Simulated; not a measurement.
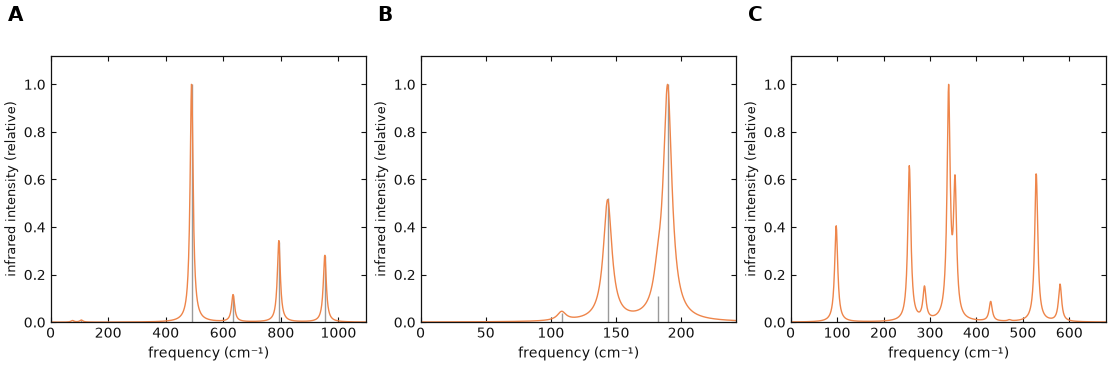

Each panel shows the infrared spectrum of the zone-centre phonons for one of these solids: Sr₂H₃I, P-3m1 (No. 164), 18.9 Å³/atom; SrZn₂As₂, P-3m1 (No. 164), 21.8 Å³/atom; TaAlO₄, Cmmm (No. 65), 10.3 Å³/atom.

Calculation: perturbation theory at the zone centre of a relaxed insulator, optical modes (intensities summed over a level), dielectric tensors and Born charges, a negative frequency is imaginary, spin-unpolarised plane waves. Level: PBEsol.

Match the panels to the solids.

A is Sr₂H₃I (strongest line at 489.9, highest clear line at 952.7 cm⁻¹); B is SrZn₂As₂ (strongest line at 189.6, highest clear line at 189.6 cm⁻¹); C is TaAlO₄ (strongest line at 340.1, highest clear line at 580.0 cm⁻¹).

For Sr₂H₃I, limits of the calculation: field response not settled on the k mesh.

For SrZn₂As₂, limits of the calculation: field response not settled on the k mesh.

Cost: 3 timed runs behind this (PBEsol phonon) needed 64 s to 3.7 min of wall time each, on 4 threads of Arm Neoverse V2. The hosts were shared with other jobs. The program was a development build.
